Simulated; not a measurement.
Ti

```
CELL_PARAMETERS angstrom
4.06020 0.00016 0.00009
0.00014 4.05675 -0.00003
0.00007 -0.00003 4.05407
ATOMIC_POSITIONS crystal
Ti 0.00000 0.00000 0.00000
Ti 0.50000 0.50000 0.00000
Ti 0.50000 0.00000 0.50000
Ti 0.00000 0.50000 0.50000
```

Space group Fm-3m; computed without spin polarisation.

The calculation used an electronic-structure code, DFT PBEsol, scalar-relativistic, plane waves, PAW.

Q: What can the converged valence pseudo-density and electron localisation function tell about the bonding?

A: Ti–Ti (2.87 Å): ρ at the midpoint is about 0.2 e/Å³; the ELF is about 0.20 at the midpoint (no shared electron pair shows on this line).
The ELF has a maximum of about 0.75 in the space between the atoms, 2.0 Å from six Ti atoms, on no atom or two-centre bond.

Q: Does the calculation give a band gap?

A: It has no gap at the Fermi level at this level of theory.

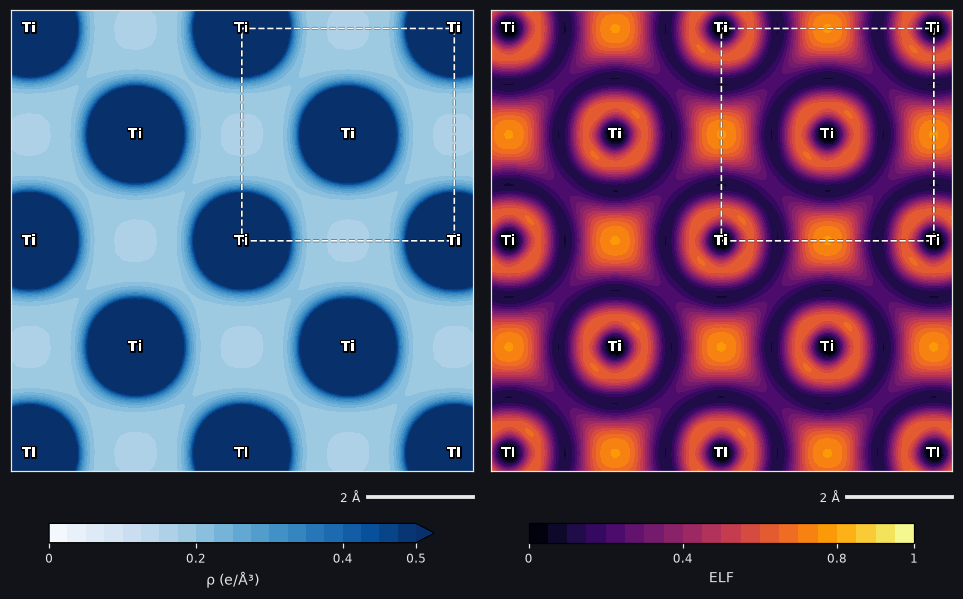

Computed valence pseudo-density and electron localisation function on the (100) plane of the conventional cell, in this order. 

In a PAW calculation such maps are meaningful between the atoms, not at the nuclei.

The PBEsol cell relaxation behind this needed 42 s (wall time) on one thread of Intel Xeon Platinum 8559C (Emerald Rapids), with a peak memory of 0.64 GiB. Command: `dft run input.yaml --threads 1 --pin off --max-ram 2560MiB --backend cpu --events-out ev --progress --plain --runs-dir out`. The host was shared, and the program was a development build.
